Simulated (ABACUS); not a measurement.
KCl: single-point calculation at one volume of an equation of state (part 2 of 2)

The same run, continued: KCl (Pm-3m, 2 atoms in the cell); Kohn-Sham DFT of a periodic cell, PBE, PseudoDojo NC SR 0.4.1 PBE standard, no spin polarisation (ABACUS 3.10.1); cutoff 1360.57 eV, 7×7×7 k-mesh, fermi-dirac of 0.05 eV. The structure derives from a Materials Project entry. It belongs to a series of runs on one base structure; here: volume scaled by 1.04.

Geometry of the input (Å; fractional positions):
```
3.8897  0.0000  0.0000
0.0000  3.8897  0.0000
0.0000  0.0000  3.8897
K  0.0000  0.0000  0.0000
Cl 0.5000  0.5000  0.5000
```

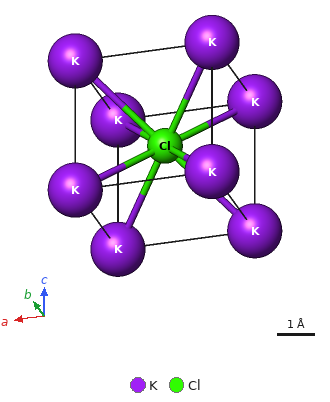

Figure 1. The structure as given in the input (ball-and-stick view of the cell of the calculation, seen at an oblique angle).

## What the program printed, continued
```
 SETUP EXTENDED REAL SPACE GRID FOR GRID INTEGRATION
                          real space grid = [ 48, 48, 48 ]
                 big cell numbers in grid = [ 12, 12, 12 ]
             meshcell numbers in big cell = [ 4, 4, 4 ]
                        extended fft grid = [ 17, 17, 17 ]
                dimension of extened grid = [ 47, 47, 47 ]
                            UnitCellTotal = 125
              Atom number in sub-FFT-grid = 2
    Local orbitals number in sub-FFT-grid = 59
                                ParaV.nnr = 53550
                                 init_chg = atomic

 LCAO ALGORITHM --------------- ION=   1  ELEC=   1--------------------------------

 Density error is 0.0615288079497
----------------------------------------------------------
     Energy           Rydberg                 eV
----------------------------------------------------------
 E_KohnSham     -93.1674316091       -1267.6079379087
 E_Harris       -92.9493103243       -1264.6402455804
 E_Fermi        0.2428352657         3.3039432887
----------------------------------------------------------

 LCAO ALGORITHM --------------- ION=   1  ELEC=   2--------------------------------

 Density error is 0.0296893021641
----------------------------------------------------------
     Energy           Rydberg                 eV
----------------------------------------------------------
 E_KohnSham     -93.1843916313       -1267.8386908495
 E_Harris       -93.3491252268       -1270.0800063994
 E_Fermi        0.3865312428         5.2590273566
----------------------------------------------------------

 LCAO ALGORITHM --------------- ION=   1  ELEC=   3--------------------------------

 Density error is 0.0144520125848
----------------------------------------------------------
     Energy           Rydberg                 eV
----------------------------------------------------------
 E_KohnSham     -93.1847943386       -1267.8441699631
 E_Harris       -93.2254218089       -1268.3969350548
 E_Fermi        0.3855032917         5.2450413655
----------------------------------------------------------

 LCAO ALGORITHM --------------- ION=   1  ELEC=   4--------------------------------

 Density error is 0.00121456974618
----------------------------------------------------------
     Energy           Rydberg                 eV
----------------------------------------------------------
 E_KohnSham     -93.1848354341       -1267.8447290956
 E_Harris       -93.1895397909       -1267.9087351544
 E_Fermi        0.3812835982         5.1876294898
----------------------------------------------------------

 LCAO ALGORITHM --------------- ION=   1  ELEC=   5--------------------------------

 Density error is 0.000262522262549
----------------------------------------------------------
     Energy           Rydberg                 eV
----------------------------------------------------------
 E_KohnSham     -93.1848365377       -1267.8447441116
 E_Harris       -93.1855908473       -1267.8550070198
 E_Fermi        0.3813052069         5.1879234902
----------------------------------------------------------

 LCAO ALGORITHM --------------- ION=   1  ELEC=   6--------------------------------

 Density error is 1.51917989455e-05
----------------------------------------------------------
     Energy           Rydberg                 eV
----------------------------------------------------------
 E_KohnSham     -93.1848365712       -1267.8447445667
 E_Harris       -93.1848783086       -1267.8453124340
 E_Fermi        0.3812156482         5.1867049819
----------------------------------------------------------

 LCAO ALGORITHM --------------- ION=   1  ELEC=   7--------------------------------

 Density error is 3.95291275677e-06
----------------------------------------------------------
     Energy           Rydberg                 eV
----------------------------------------------------------
 E_KohnSham     -93.1848365716       -1267.8447445719
 E_Harris       -93.1848166300       -1267.8444732525
 E_Fermi        0.3812193558         5.1867554262
----------------------------------------------------------

 LCAO ALGORITHM --------------- ION=   1  ELEC=   8--------------------------------

 Density error is 3.80139031334e-07
----------------------------------------------------------
     Energy           Rydberg                 eV
----------------------------------------------------------
 E_KohnSham     -93.1848365716       -1267.8447445725
 E_Harris       -93.1848356619       -1267.8447321953
 E_Fermi        0.3812173263         5.1867278141
----------------------------------------------------------

 LCAO ALGORITHM --------------- ION=   1  ELEC=   9--------------------------------

 Density error is 3.84117417918e-08
----------------------------------------------------------
     Energy           Rydberg                 eV
----------------------------------------------------------
 E_KohnSham     -93.1848365716       -1267.8447445725
 E_KS(sigma->0) -93.1848365716       -1267.8447445725
 E_Harris       -93.1848364521       -1267.8447429461
 E_band         -9.1628949274        -124.6675811884
 E_one_elec     -25.4622665320       -346.4319088295
 E_Hartree      18.0512219040        245.5994737568
 E_xc           -21.8471813462       -297.2461515475
 E_Ewald        -63.9266105974       -869.7661579523
 E_entropy(-TS) -0.0000000000        -0.0000000000
 E_descf        0.0000000000         0.0000000000
 E_exx          0.0000000000         0.0000000000
 E_Fermi        0.3812171505         5.1867254219
----------------------------------------------------------

 charge density convergence is achieved
 final etot is -1267.8447446 eV
 EFERMI = 5.1867254219 eV

 STATE ENERGY(eV) AND OCCUPATIONS    NSPIN == 1
 1/20 kpoint (Cartesian) = 0.0000 0.0000 0.0000 (1672 pws)
       1       -26.2446     0.00583090
       2       -10.6042     0.00583090
       3       -9.63794     0.00583090
       4       -9.63794     0.00583090
       5       -9.63794     0.00583090
       6        1.70017     0.00583090
       7        1.70017     0.00583090
       8        1.70017     0.00583090
       9        6.52830    1.29717e-14
      10        8.47866    1.48726e-31
      11        8.47866    1.48726e-31
      12        12.3632    2.70266e-65

 2/20 kpoint (Cartesian) = 0.036727 0.0000 0.0000 (1680 pws)
       1       -26.2416      0.0349854
       2       -10.6367      0.0349854
       3       -9.63306      0.0349854
       4       -9.63306      0.0349854
       5       -9.61147      0.0349854
       6        1.35709      0.0349854
       7        1.70034      0.0349854
       8        1.70034      0.0349854
       9        6.97541    1.01757e-17
      10        8.63757    3.71728e-32
      11        8.84756    5.57505e-34
      12        12.2864    7.53530e-64

 3/20 kpoint (Cartesian) = 0.073454 0.0000 0.0000 (1680 pws)
       1       -26.2349      0.0349854
       2       -10.7095      0.0349854
       3       -9.62206      0.0349854
       4       -9.62206      0.0349854
       5       -9.54952      0.0349854
       6       0.723801      0.0349854
       7        1.70041      0.0349854
       8        1.70041      0.0349854
       9        7.98779    1.63735e-26
      10        9.08508    4.82180e-36
      11        9.63951    7.37072e-41
      12        12.1806    6.25261e-63

 4/20 kpoint (Cartesian) = 0.11018 0.0000 0.0000 (1681 pws)
       1       -26.2294      0.0349854
       2       -10.7675      0.0349854
       3       -9.61320      0.0349854
       4       -9.61320      0.0349854
       5       -9.49746      0.0349854
       6       0.298577      0.0349854
       7        1.70042      0.0349854
       8        1.70042      0.0349854
       9        9.10228    3.41828e-36
      10        9.64397    6.74138e-41
      11        9.99234    6.35132e-44
      12        12.1318    1.65861e-62

 5/20 kpoint (Cartesian) = 0.036727 0.036727 0.0000 (1685 pws)
       1       -26.2386      0.0699708
       2       -10.6477      0.0699708
       3       -9.67469      0.0699708
       4       -9.62839      0.0699708
       5       -9.56508      0.0699708
       6        1.29348      0.0699708
       7        1.47914      0.0699708
       8        1.70701      0.0699708
       9        7.35668    9.93022e-21
      10        8.86452    7.94293e-34
      11        9.10603    6.34301e-36
      12        11.9908    5.56861e-61

 6/20 kpoint (Cartesian) = 0.073454 0.036727 0.0000 (1683 pws)
       1       -26.2320       0.139942
       2       -10.6804       0.139942
       3       -9.68441       0.139942
       4       -9.61786       0.139942
       5       -9.53448       0.139942
       6       0.777028       0.139942
       7        1.46243       0.139942
       8        1.72182       0.139942
       9        8.21657    6.74543e-28
      10        9.22550    1.16308e-36
      11        9.84243    5.09306e-42
      12        11.7591    1.14669e-58

[... levels at 14 further k points ...]

 correction force for each atom along direction 1 is 7.06291e-15
 correction force for each atom along direction 2 is 1.82095e-14
 correction force for each atom along direction 3 is 8.77644e-15
------------------------------------------------------------------------------------------
 TOTAL-FORCE (eV/Angstrom)
------------------------------------------------------------------------------------------
                        K1         0.0000000000         0.0000000000         0.0000000000
                       Cl1         0.0000000000         0.0000000000         0.0000000000
------------------------------------------------------------------------------------------

----------------------------------------------------------------
 TOTAL-STRESS (KBAR)
----------------------------------------------------------------
        -6.7493377962        -0.0000000000         0.0000000000
        -0.0000000000        -6.7493377962        -0.0000000000
         0.0000000000         0.0000000000        -6.7493377962
----------------------------------------------------------------
 TOTAL-PRESSURE: -6.749338 KBAR

 --------------------------------------------
 !FINAL_ETOT_IS -1267.8447445724993941 eV
 --------------------------------------------
```

## Standard output
```
ABACUS v3.10.1

               Atomic-orbital Based Ab-initio Computation at UStc

%%%%%%%%%%%%%%%%%%%%%%%%%%%%%%%%%%%%%%%%%%%%%%%%%%%%%%%%%%%%%%%%%%%%%%%%%%%%%%%%%%%%%%%%%%%%%%%%%%%%%%%%%
 Warning: the number of valence electrons in pseudopotential > 1 for K: [Ar] 4s1
 Pseudopotentials with additional electrons can yield (more) accurate outcomes, but may be less efficient.
 If you're confident that your chosen pseudopotential is appropriate, you can safely ignore this warning.
%%%%%%%%%%%%%%%%%%%%%%%%%%%%%%%%%%%%%%%%%%%%%%%%%%%%%%%%%%%%%%%%%%%%%%%%%%%%%%%%%%%%%%%%%%%%%%%%%%%%%%%%%

 UNIFORM GRID DIM        : 48 * 48 * 48
 UNIFORM GRID DIM(BIG)   : 12 * 12 * 12
 ---------------------------------------------------------
 Self-consistent calculations for electrons
 ---------------------------------------------------------
 SPIN    KPOINTS         PROCESSORS  THREADS     NBASE
 1       20              4           4           59
 ---------------------------------------------------------
 Use Systematically Improvable Atomic bases
 ---------------------------------------------------------
 ELEMENT ORBITALS        NBASE       NATOM       XC
 K       4s3p2d1f-10au   30          1
 Cl      3s3p2d1f-7au    29          1
 ---------------------------------------------------------
 Initial plane wave basis and FFT box
 ---------------------------------------------------------
 -------------------------------------------
 SELF-CONSISTENT :
 -------------------------------------------
 START CHARGE      : atomic
 ITER       ETOT/eV          EDIFF/eV         DRHO
 GE1     -1.26760794e+03   0.00000000e+00   6.1529e-02
 GE2     -1.26783869e+03  -2.30752941e-01   2.9689e-02
 GE3     -1.26784417e+03  -5.47911353e-03   1.4452e-02
 GE4     -1.26784473e+03  -5.59132537e-04   1.2146e-03
 GE5     -1.26784474e+03  -1.50159735e-05   2.6252e-04
 GE6     -1.26784474e+03  -4.55113016e-07   1.5192e-05
 GE7     -1.26784474e+03  -5.23085296e-09   3.9529e-06
 GE8     -1.26784474e+03  -5.79272398e-10   3.8014e-07
 GE9     -1.26784474e+03  -6.38050372e-12   3.8412e-08
----------------------------------------------------------------
 TOTAL-STRESS (KBAR)
----------------------------------------------------------------
        -6.7493377962        -0.0000000000         0.0000000000
        -0.0000000000        -6.7493377962        -0.0000000000
         0.0000000000         0.0000000000        -6.7493377962
----------------------------------------------------------------
 TOTAL-PRESSURE: -6.749338 KBAR
```
